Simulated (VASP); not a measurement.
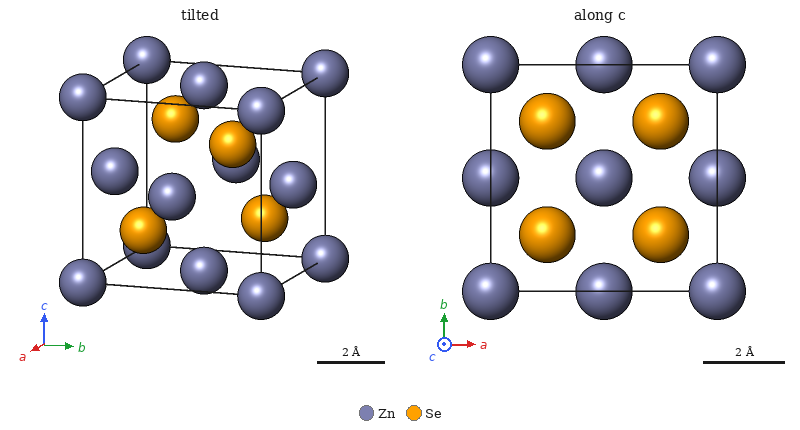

ZnSe, zinc blende type, space group F-43m (No. 216), a = 5.668 Å, b = 5.668 Å, c = 5.668 Å, α = 90.00°, β = 90.00°, γ = 90.00°. The crystal in a spheres-only representation, seen slightly off an axis and along the c axis. The conventional unit cell is drawn as a box. This one geometry was run with four functionals. The cell is a structure as deposited in the Crystallography Open Database.

Alike in all runs: VASP 6.6.1; cutoff 520 eV; k mesh 7 × 7 × 7 on the run's cell of 2 atoms; occupations fermi-dirac, width 0.02 eV; no spin polarisation; no spin-orbit coupling. LDA runs use LDA potentials, the others PBE ones.

| level | pressure (GPa) | gap (eV) |
| --- | --- | --- |
| PBEsol | ? | ? |
| r2SCAN | 0.0 | 1.87 |
| LDA | -3.1 | 1.07 |
| PBE | 2.4 | 1.29 |

Fill in the row of PBEsol.

Pressure -0.8 GPa; gap 1.17 eV. That is between LDA and r2SCAN in pressure.

Order the levels by the equilibrium volume that these pressures point to, smallest first.

LDA (-3.1 GPa), PBEsol (-0.8 GPa), r2SCAN (0.0 GPa), PBE (2.4 GPa). A higher pressure at one volume points to a larger equilibrium volume, as long as the bulk moduli are alike; rows a few tenths of a GPa apart can't be told apart.

Gaps are the least found among the computed k-points; where the band edges lie elsewhere, the true gap is smaller, at times by an eV.

Caveat: rows whose functional differs from that of their potentials carry a shift in pressure and volume, which can reorder them; semilocal functionals give gaps below the measured ones.

Wall time of the runs with 2 atoms in the input: LDA single point, 6.1 s; PBE single point, 7.6 s; PBEsol single point, 9.1 s; r2SCAN single point, 28 s. They ran on 4 MPI ranks of Intel Xeon Platinum 8259CL (Skylake/Cascade Lake). Launch command: `mpirun -np 4 vasp_std > vasp.out`. Each time covers all that its run computed. The hosts were shared with other jobs.
